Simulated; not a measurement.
**Single-point calculation, with input and output: TaSi₁₅O₃₂ (part 2 of 2)**

TaSi₁₅O₃₂ (defect cell, 48 atoms in the cell); DFT PBE, scalar-relativistic, plane waves, PAW, spin-polarised; cutoff 420 eV, 2×2×2 k-mesh, Gaussian smearing of 0.05 eV, collinear spins. The structure derives from an entry of the Crystallography Open Database.

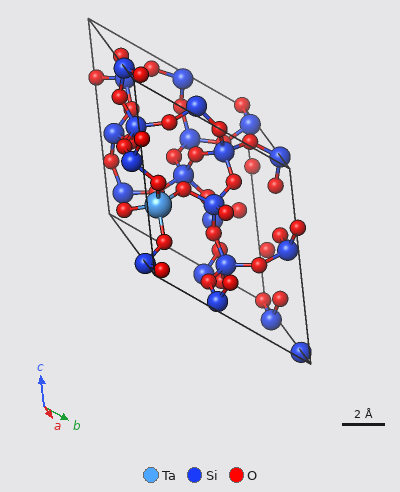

**Figure 1.** The input geometry (ball-and-stick view of the cell of the calculation, seen slightly off an axis). An atom can appear more than once, as a periodic image.

Log, continued
```
  k-point 1 ↑: bands = ["-62.9713", "-29.9007", "-29.8663", "-29.1759", "-16.5921", "-16.5221", "-16.3862", "-16.3749", "-16.3446", "-16.1327", "-15.9208", "-15.8307", "-15.8171", "-15.5688", "-15.3185", "-15.3122", "-15.3058", "-15.1651", "-15.0302", "-14.8022", "-14.8005", "-14.7930", "-14.7866", "-14.7709", "-14.7629", "-14.7613", "-14.7504", "-14.7491", "-14.7409", "-14.7245", "-14.7093", "-14.6962", "-14.3640", "-14.1167", "-14.0690", "-14.0304", "-5.9676", "-5.8683", "-5.6149", "-5.4658", "-5.4324", "-5.0144", "-4.5420", "-4.5216", "-4.4110", "-3.9277", "-3.6137", "-3.5834", "-3.5495", "-3.5256", "-3.2927", "-2.7712", "-2.7157", "-2.6516", "-2.5980", "-2.5859", "-2.5293", "-2.5158", "-2.4997", "-2.4892", "-2.4134", "-2.3949", "-2.3214", "-2.2246", "-1.7882", "-1.7755", "-1.5708", "-1.4347", "-0.6922", "-0.6141", "-0.5523", "-0.5412", "-0.5306", "-0.4870", "-0.4719", "-0.4639", "-0.4217", "-0.2453", "-0.1098", "-0.0730", "-0.0104", "0.0807", "0.1839", "0.2373", "0.2548", "0.2871", "0.3012", "0.3146", "0.3620", "0.4638", "0.5110", "0.5315", "0.6715", "0.6956", "0.7861", "0.7893", "0.8905", "0.8936", "0.9231", "0.9532", "0.9863", "0.9869", "1.0276", "1.0975", "1.1626", "1.1915", "1.2088", "1.2685", "1.2861", "1.3578", "1.4000", "1.4318", "1.4460", "1.5479", "1.6412", "1.6441", "1.7006", "1.7040", "1.7284", "1.7876", "1.8056", "1.9014", "1.9310", "1.9497", "1.9918", "2.0207", "2.2050", "2.2223", "2.2784", "2.3383", "2.3641", "2.4420", "8.3528", "8.4479", "9.2349", "9.2615", "9.5376", "9.6362", "9.8316", "10.4073", "10.4558", "10.5127", "10.5258", "11.2596", "11.3559", "11.4855", "11.5793", "11.6352", "11.6922", "11.9751", "12.0728"]
  k-point 2 ↑: bands = ["-62.9713", "-29.9007", "-29.8663", "-29.1760", "-16.6627", "-16.5822", "-16.2474", "-16.2315", "-16.2213", "-16.2095", "-16.1883", "-15.8555", "-15.5471", "-15.5098", "-15.4797", "-15.4399", "-15.4189", "-15.0804", "-14.9789", "-14.8063", "-14.7903", "-14.7874", "-14.7821", "-14.7805", "-14.7604", "-14.7576", "-14.7455", "-14.7394", "-14.7285", "-14.7213", "-14.7074", "-14.6921", "-14.3983", "-14.1404", "-14.0489", "-14.0070", "-6.1519", "-5.9052", "-5.3885", "-5.2650", "-5.2410", "-5.2190", "-5.0380", "-4.4448", "-3.9788", "-3.8981", "-3.8005", "-3.7427", "-3.7349", "-3.2499", "-3.1039", "-2.8394", "-2.8209", "-2.7200", "-2.7087", "-2.5959", "-2.5218", "-2.4797", "-2.4439", "-2.3923", "-2.3675", "-2.3343", "-2.3146", "-2.2542", "-1.8137", "-1.7934", "-1.5398", "-1.4703", "-0.6983", "-0.6718", "-0.6263", "-0.5442", "-0.5187", "-0.4933", "-0.3525", "-0.3155", "-0.2446", "-0.2105", "-0.2015", "-0.1529", "-0.1011", "-0.0395", "0.1035", "0.1659", "0.2051", "0.2346", "0.3217", "0.4187", "0.4305", "0.4660", "0.5490", "0.5862", "0.6481", "0.6735", "0.6986", "0.7378", "0.7573", "0.8679", "0.9220", "0.9601", "0.9879", "1.0119", "1.0725", "1.0815", "1.1273", "1.1555", "1.2040", "1.2636", "1.3399", "1.3849", "1.4449", "1.5007", "1.5312", "1.5407", "1.5660", "1.6665", "1.6766", "1.7715", "1.7760", "1.8264", "1.8592", "1.8751", "1.9132", "1.9487", "2.0023", "2.0425", "2.1840", "2.2015", "2.2253", "2.2716", "2.4386", "2.4955", "8.3391", "8.4407", "9.1247", "9.2197", "9.3104", "9.4954", "9.7465", "10.7525", "10.8264", "10.8914", "11.0093", "11.0970", "11.1136", "11.4265", "11.6323", "11.6729", "11.7243", "11.7946", "11.8500"]
  k-point 7 ↓: bands = ["-63.2685", "-30.1552", "-30.1399", "-29.8613", "-16.5799", "-16.5334", "-16.3886", "-16.3853", "-16.3472", "-16.1672", "-15.8874", "-15.8267", "-15.8199", "-15.5655", "-15.3381", "-15.3145", "-15.3069", "-15.1587", "-15.0564", "-14.8071", "-14.7984", "-14.7980", "-14.7879", "-14.7839", "-14.7760", "-14.7455", "-14.7428", "-14.7417", "-14.7307", "-14.7167", "-14.7121", "-14.6926", "-14.4369", "-14.2195", "-14.0515", "-14.0421", "-5.9429", "-5.8232", "-5.6363", "-5.5324", "-5.4366", "-4.9438", "-4.6667", "-4.5402", "-4.5231", "-3.9896", "-3.5774", "-3.4754", "-3.4372", "-3.4025", "-3.2109", "-2.8429", "-2.8086", "-2.7646", "-2.7120", "-2.6725", "-2.6478", "-2.5188", "-2.4560", "-2.4459", "-2.3359", "-2.2808", "-2.2738", "-2.2476", "-1.8343", "-1.8172", "-1.6310", "-1.4791", "-0.6829", "-0.6527", "-0.5509", "-0.4892", "-0.4855", "-0.4720", "-0.4429", "-0.3436", "-0.3218", "-0.2373", "-0.2061", "-0.1183", "-0.0863", "-0.0655", "0.0556", "0.0789", "0.2449", "0.2928", "0.3286", "0.3792", "0.4348", "0.4520", "0.5001", "0.5267", "0.5545", "0.5714", "0.5826", "0.5913", "0.7733", "0.8146", "0.8794", "0.9230", "0.9697", "1.0060", "1.0864", "1.1177", "1.1250", "1.1834", "1.2319", "1.2556", "1.2944", "1.3132", "1.3221", "1.4755", "1.6122", "1.6490", "1.6669", "1.6846", "1.7442", "1.7816", "1.8600", "1.8654", "1.8916", "1.8925", "2.0100", "2.0189", "2.0626", "2.0806", "2.1056", "2.1196", "2.1780", "2.1790", "2.1951", "2.3393", "7.0616", "8.2298", "8.9637", "9.0049", "9.4876", "9.6414", "9.6924", "10.2328", "10.2436", "10.4599", "10.4911", "11.5062", "11.6054", "11.6564", "11.7218", "11.7363", "11.8709", "11.9050", "11.9496"]
--- Löwdin populations: 48 sites ---
  site symbol       q [e]    m [muB]
     0     Ta     11.4474    -0.8156
     1     Si      2.2100    -0.0002
     2     Si      2.2208    -0.0021
     3     Si      2.2208    -0.0021
     4     Si      2.2078    -0.0005
     5     Si      2.2450    -0.0107
     6     Si      2.2156    -0.0004
     7     Si      2.2585    -0.0059
     8     Si      2.2114    -0.0003
     9     Si      2.2147    -0.0004
    10     Si      2.2172    -0.0013
    11     Si      2.2171    -0.0013
    12     Si      2.2449    -0.0107
    13     Si      2.2077    -0.0005
    14     Si      2.2156    -0.0004
    15     Si      2.2579    -0.0056
    16      O      6.7822    -0.0000
    17      O      6.7815    -0.0009
    18      O      6.7806    -0.0002
    19      O      6.7874    -0.0003
    20      O      6.7082    -0.0232
    21      O      6.7832    -0.0000
    22      O      6.7840    -0.0003
    23      O      6.7843    -0.0024
    24      O      6.6947    -0.0224
    25      O      6.7852    -0.0000
    26      O      6.7821    -0.0000
    27      O      6.7799    -0.0004
    28      O      6.7817    -0.0000
    29      O      6.7832    -0.0005
    30      O      6.7827    -0.0001
    31      O      6.7856    -0.0065
    32      O      6.7080    -0.0231
    33      O      6.7831    -0.0000
    34      O      6.7842    -0.0024
    35      O      6.7840    -0.0003
    36      O      6.6947    -0.0226
    37      O      6.7853    -0.0000
    38      O      6.7799    -0.0004
    39      O      6.7822    -0.0000
    40      O      6.7833    -0.0005
    41      O      6.7817    -0.0000
    42      O      6.7827    -0.0001
    43      O      6.7857    -0.0064
    44      O      6.7822    -0.0000
    45      O      6.7814    -0.0010
    46      O      6.7874    -0.0003
    47      O      6.7806    -0.0002
  spilling = 0.013036 (of n_electrons = 265.000000)
--- Band densities, each state counted as filled ---
  window                                       electrons  max residual (eV)  cut levels
  e_range: [-1.1, -0.49]             0.000000 + 1.000000             1.8e-6           0
  e_range: [0.49, 1.1]               2.125000 + 1.125000             1.6e-4           0
  e_range: [-0.58, -0.47]            0.000000 + 1.000000             1.8e-6           0
```

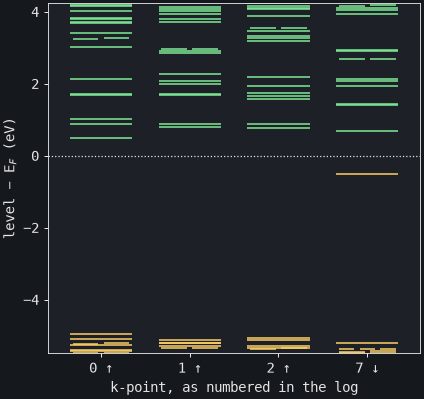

**Figure 2.** Kohn–Sham levels near the Fermi level (dotted) at the few k-points that the log prints; levels within 0.02 eV of each other stand side by side. Among these points the highest filled and lowest empty levels are 0.99 eV apart, which is the gap on the mesh.

The run was set up as follows.

The input
```yaml
crystal:
  lattice:
    - [-4.9329, 4.9329, 6.4645]
    - [4.9329, -4.9329, 6.4645]
    - [4.9329, 4.9329, -6.4645]
  atoms:
    - { symbol: Ta, position: [0.6646705826, 0.1645749017, 0.3295748078], spin: -0.29 }
    - { symbol: Si, position: [0.1596411229, 0.6598275413, 0.3196218284] }
    - { symbol: Si, position: [0.1707525065, 0.1637344309, 0.8211403358] }
    - { symbol: Si, position: [0.6502337325, 0.6573378126, 0.8210962537] }
    - { symbol: Si, position: [0.780877358, 0.467537313, 0.0090995791] }
    - { symbol: Si, position: [0.26907017, 0.9573828412, -0.0221773533] }
    - { symbol: Si, position: [0.2765838037, 0.4618827186, 0.4951290577] }
    - { symbol: Si, position: [0.809727623, 0.9767087975, 0.5123200961] }
    - { symbol: Si, position: [0.0862928818, 0.0864090404, 0.1727931611] }
    - { symbol: Si, position: [0.6003507754, 0.6004836608, 0.2009790943] }
    - { symbol: Si, position: [0.5918980853, 0.0898746831, 0.6742456759] }
    - { symbol: Si, position: [0.0822072804, 0.5843456789, 0.6741510196] }
    - { symbol: Si, position: [0.7084799559, 0.0204033026, -0.022152563] }
    - { symbol: Si, position: [0.2278734972, 0.5415125343, 0.0090037745] }
    - { symbol: Si, position: [0.2185179954, 0.0333699382, 0.4952800311] }
    - { symbol: Si, position: [0.7025537407, 0.5356153689, 0.5123418819] }
    - { symbol: O, position: [0.0818505987, 0.0301318402, 0.3089935373] }
    - { symbol: O, position: [0.5788698149, 0.5449075154, 0.3307934781] }
    - { symbol: O, position: [0.5741919064, 0.0045561956, 0.7817403198] }
    - { symbol: O, position: [0.0947110987, 0.5443497716, 0.8268927399] }
    - { symbol: O, position: [0.6299072302, 0.3573263391, 0.4869950642], spin: -0.02 }
    - { symbol: O, position: [0.1620768139, 0.8456121177, 0.4537955816] }
    - { symbol: O, position: [0.1725079924, 0.3487941362, 0.9559289599] }
    - { symbol: O, position: [0.6510073473, 0.8420748295, 0.9570099207] }
    - { symbol: O, position: [0.4466710361, -0.0131882973, 0.153870415], spin: -0.02 }
    - { symbol: O, position: [0.9691422751, 0.51876151, 0.1884235344] }
    - { symbol: O, position: [0.9847375873, 0.0162703199, 0.7005981117] }
    - { symbol: O, position: [0.4596948399, 0.5129490318, 0.6825157385] }
    - { symbol: O, position: [0.6436397531, 0.4583046484, 0.0641832636] }
    - { symbol: O, position: [0.1303662843, 0.9528365658, 0.0311235804] }
    - { symbol: O, position: [0.1302267832, 0.4492683503, 0.5376913403] }
    - { symbol: O, position: [0.653125331, 0.977981303, 0.5399181346], spin: -0.01 }
    - { symbol: O, position: [0.8572642525, 0.1296624526, 0.4870141091], spin: -0.02 }
    - { symbol: O, position: [0.2915053307, 0.6082016866, 0.4536940212] }
    - { symbol: O, position: [0.3058432552, 0.1149484119, 0.9571319093] }
    - { symbol: O, position: [0.7832536324, 0.6070917641, 0.9559203126] }
    - { symbol: O, position: [0.7067149723, 0.166874683, 0.1537882083], spin: -0.02 }
    - { symbol: O, position: [0.2185220227, 0.6694744843, 0.1880364134] }
    - { symbol: O, position: [0.2229153959, 0.1696440593, 0.6827505371] }
    - { symbol: O, position: [0.7157879911, 0.6842639754, 0.7006269007] }
    - { symbol: O, position: [0.9005216863, 0.0783472681, 0.0312816777] }
    - { symbol: O, position: [0.4203166286, 0.6061572397, 0.0645490306] }
    - { symbol: O, position: [0.4074271444, 0.0884749691, 0.5377507905] }
    - { symbol: O, position: [0.886735262, 0.5621246053, 0.5399409594], spin: -0.01 }
    - { symbol: O, position: [0.2269327219, 0.2788559861, 0.3087996934] }
    - { symbol: O, position: [0.7517541677, 0.7858022025, 0.3307439993] }
    - { symbol: O, position: [0.7322091254, 0.2826001024, 0.8271297069] }
    - { symbol: O, position: [0.2074477085, 0.7771868019, 0.7817450313] }
magnetization:
  spin_polarized: true
basis:
  ecutwfc: 420
  fft_grid_basis: typed
kpoints:
  mp_grid: { grid: [2, 2, 2] }
hamiltonian:
  xc: pbe
  pseudopotentials: { kind: paw }
scf:
  occupations: { method: gaussian, width: 0.05 }
  n_extra_bands: 18
output:
  forces: true
  stress: false
  eigenvalues: true
  bader: false
  write_density: false
  volumetric_format: npy
  populations: true
  band_densities:
    - { e_range: [-1.1, -0.49] }
    - { e_range: [0.49, 1.1] }
    - { e_range: [-0.58, -0.47] }
  dos:
    e_range: [-30, 8]
    de: 0.02
    method: { smearing: { sigma: 0.03, scheme: gaussian } }
    projected: { site_lists: { O: [O], Si: [Si], Ta: [Ta] } }
checkpoint:
  read: start.run
  write: ck
  compress: false
  write_wavefunctions: false
  write_every: 100000
```

Run as:
```bash
dft run input.yaml --threads 4 --pin off --max-ram 10240MiB --backend cpu --events-out ev --progress --plain --runs-dir out
```

Summary

```json
{"quantity": "outcome", "value": "converged"}
{"quantity": "electrons treated", "value": "265"}
{"quantity": "free energy", "value": "−37678.0520 eV"}
{"quantity": "Fermi energy", "value": "7.558 eV"}
{"quantity": "gap on the k-point mesh", "value": "0.99 eV"}
{"quantity": "net moment of the cell", "value": "−1.00 μB"}
{"quantity": "integrated absolute moment", "value": "1.05 μB"}
{"quantity": "largest force (length of the vector)", "value": "0.041 eV/Å"}
{"quantity": "hardware", "value": "4 threads of Arm Neoverse V1, 24 GiB of memory available, shared host"}
{"quantity": "wall time", "value": "50 s (CPU time 3.3 min)"}
{"quantity": "peak memory", "value": "2.9 GiB"}
```

Notes on the run: no lower state was ruled out. Spin–orbit coupling is left out, which matters for Ta.
